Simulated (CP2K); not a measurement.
## TaRu: 6 runs along one coordinate

System: TaRu (P4/mmm, 2 atoms in the cell).
Method: Kohn-Sham DFT of a periodic cell, PBE, GTH-PBE with UZH-TZVP basis, no spin polarisation (CP2K 2026.2).

The 6 runs differ only in the geometry, by an even scaling of the cell at fixed fractional positions. The structure derives from an entry of the Crystallography Open Database.

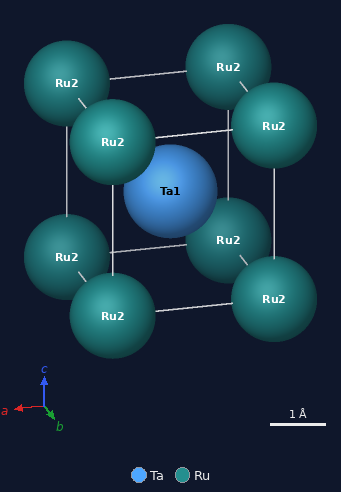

Figure 1. The structure of run 4 (spheres-only view of the cell of the calculation, seen at an oblique angle; atoms are numbered from 1 in the order of the input).

## Input of run 4
```
&GLOBAL
  PROJECT taru_eos
  RUN_TYPE ENERGY_FORCE
  PRINT_LEVEL LOW
&END GLOBAL
&FORCE_EVAL
  METHOD QS
  STRESS_TENSOR ANALYTICAL
  &DFT
    BASIS_SET_FILE_NAME BASIS_MOLOPT_UZH
    POTENTIAL_FILE_NAME POTENTIAL_UZH
    WFN_RESTART_FILE_NAME previous-RESTART.kp
    &MGRID
      CUTOFF 450
      REL_CUTOFF 60
      NGRIDS 5
    &END MGRID
    &QS
      METHOD GPW
      EPS_DEFAULT 1.0E-10
    &END QS
    &KPOINTS
      SCHEME MONKHORST-PACK 9 9 8
      GAMMA_CENTERED T
      SYMMETRY T
      SYMMETRY_BACKEND SPGLIB
    &END KPOINTS
    &SCF
      SCF_GUESS RESTART
      EPS_SCF 1.0E-6
      MAX_SCF 100
      ADDED_MOS 16
      CHOLESKY OFF
      EPS_EIGVAL 1.0E-7
      &DIAGONALIZATION ON
        ALGORITHM STANDARD
      &END DIAGONALIZATION
      &MIXING ON
        METHOD BROYDEN_MIXING
        ALPHA 0.4
        BETA 1.5
        NBUFFER 8
      &END MIXING
      &SMEAR ON
        METHOD FERMI_DIRAC
        ELECTRONIC_TEMPERATURE [K] 580.226
      &END SMEAR
    &END SCF
    &XC
      &XC_FUNCTIONAL PBE
      &END XC_FUNCTIONAL
    &END XC
    &PRINT
      &KPOINTS ON
      &END KPOINTS
      &MULLIKEN ON
      &END MULLIKEN
      &MO ON
        ENERGIES T
        OCCUPATION_NUMBERS T
        &EACH
          QS_SCF 0
        &END EACH
        ADD_LAST NUMERIC
      &END MO
    &END PRINT
  &END DFT
  &SUBSYS
    &CELL
      ABC 3.0732191323 3.0732191323 3.4114443627
      ALPHA_BETA_GAMMA 90.0000000000 90.0000000000 90.0000000000
      PERIODIC XYZ
    &END CELL
    &COORD
      Ta  1.5366095662 1.5366095662 1.7057221814
      Ru  0.0000000000 0.0000000000 0.0000000000
    &END COORD
    &KIND Ta
      BASIS_SET TZVP-MOLOPT-PBE-GTH-q13
      POTENTIAL GTH-PBE-q13
    &END KIND
    &KIND Ru
      BASIS_SET TZVP-MOLOPT-PBE-GTH-q16
      POTENTIAL GTH-PBE-q16
    &END KIND
    &PRINT
      &ATOMIC_COORDINATES ON
      &END ATOMIC_COORDINATES
      &CELL ON
      &END CELL
    &END PRINT
  &END SUBSYS
  &PRINT
    &FORCES ON
    &END FORCES
    &STRESS_TENSOR ON
    &END STRESS_TENSOR
  &END PRINT
&END FORCE_EVAL
```

Command:
```bash
OMP_NUM_THREADS=1 cp2k.psmp -i taru_eos.inp -o taru_eos.out
```

Run 5 differs from it as follows:
```diff
-      ABC 3.0732191323 3.0732191323 3.4114443627
+      ABC 3.0931756599 3.0931756599 3.4335972195
-      Ta  1.5366095662 1.5366095662 1.7057221814
+      Ta  1.5465878299 1.5465878299 1.7167986098
```

## Results, with one run withheld

```tsv
run	volume per atom (Å³)	free energy per atom, from the lowest run given (meV)	pressure (GPa)
1	14.846	69.81	21.53
2	15.162	34.27	14.64
3	15.478	11.62	8.44
4	16.110	0.00	−2.18
5	16.426	?	?
6	16.742	26.16	−10.79
```

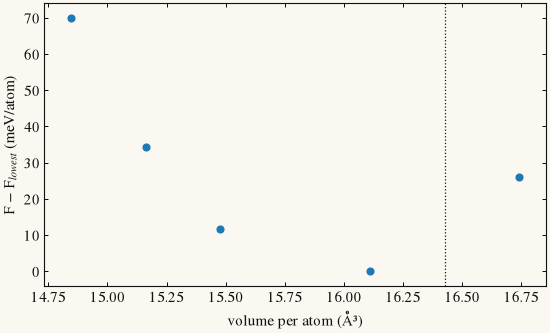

Figure 2. Free energy per atom of the runs given; the dotted line marks run 5.

Estimate the energy of run 5 from the others.

A cubic polynomial in V^(−2/3) (the Birch–Murnaghan form), fitted to the 5 runs given, misses them by under 0.01 meV per atom. With x = V^(−2/3) − 0.15988 Å⁻², it reads F = 4.4999 + 4997.7 x + 1.1451e+06 x² + 9.524e+05 x³ (meV per atom). At run 5 it gives 8.83 meV per atom, and the run itself gives 8.84. The slope of the fit gives a pressure −dF/dV of −6.71 GPa there, and the run prints −6.71 GPa. The fit has its minimum at 15.969 Å³ per atom, where V d²F/dV² gives 253 GPa. Cell shape and fractional positions are held, so this is the stiffness under even scaling; the relaxed bulk modulus wasn't computed.

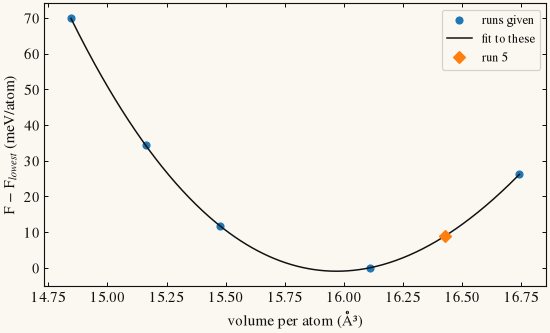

Figure 3. The fit and the withheld run.

## Some lines of the output (run 5)
```
[...]
 CELL| Volume [angstrom^3]:                                            32.851751
 CELL_REF| Volume [angstrom^3]:                                        32.851751
                        Smear method:                                FERMI_DIRAC
  Step     Update method      Time    Convergence         Total energy    Change
  Fermi energy:                                                 0.56895307613726
  Total energy:                                              -152.40366176977832
  Total energy (extrapolated to T->0):                       -152.40327740679223
 MO| E(Fermi):            0.568953 a.u.         15.482001 eV
```

Notes: Spin–orbit coupling is left out, which matters for Ta.

Time and hardware: 6 timed runs behind this (PBE single point; inputs of 2 atoms) took 78 s to 1.9 min of wall time each (median 1.7 min), on one thread of Arm Neoverse V2. The hosts were shared with other jobs, which can slow a run.
